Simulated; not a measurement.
```
CELL_PARAMETERS angstrom
1.53931 -2.66616 0.00000
1.53931 2.66616 0.00000
0.00000 0.00000 9.49651
ATOMIC_POSITIONS crystal
Ta 0.33333 0.66667 0.11717
Ta 0.33333 0.66667 0.62507
Ta 0.66667 0.33333 0.88283
Ta 0.66667 0.33333 0.37493
N 0.00000 0.00000 0.24605
N 0.00000 0.00000 0.75395
```

Space group P-3m1; a cell that goes back to a database of computed crystals (as listed there, or changed since), not necessarily the ambient phase; not relaxed (largest force 1.3 eV/Å); computed pressure about 4 GPa in this cell.

Method: DFT PBEsol, scalar-relativistic, plane waves, PAW.

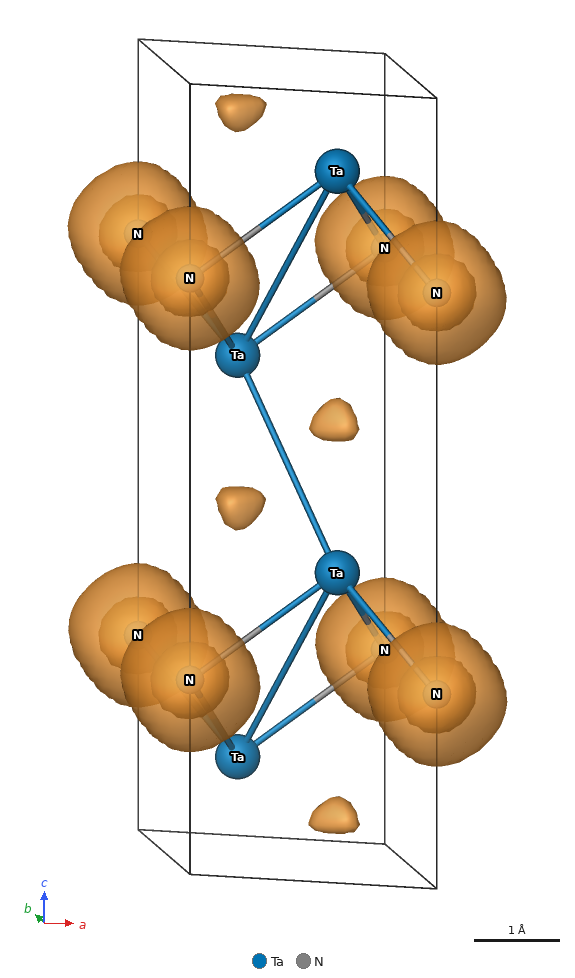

Ta₂N. Isosurface of the ELF at 0.7 (orange), seen slightly off an axis. Only the valence region is drawn (cores and ρ < 0.01 e/Å³ removed). Sticks mark near contacts.

Where are the electrons localised?

At this value the surface marks out two regions wrapped around N (the valence shell of each) and four pockets between the atoms, centred on no nucleus (multi-centre or interstitial), counted in one cell of 6 atoms. Any copies at cell faces, edges or corners count once. Profiles from the grid: Ta–N (2.16 Å): the ELF peaks at about 0.80 in the valence shell of N, 0.6 Å from its nucleus, and drops to about 0.20 between the two atoms: no localised pair shows between them. Ta–Ta (2.85 Å): the ELF is about 0.35 at the midpoint.

Time and hardware: the PBEsol single point behind this (6 atoms in its input) took 12 s of wall time on 2 threads of Arm Neoverse V2, with a peak memory of 0.56 GiB. The command was `dft run input.yaml --threads 2 --pin off --max-ram 5120MiB --backend cpu --events-out ev --progress --plain --runs-dir out`. The host was shared, so the time is rough. The program was a development build.
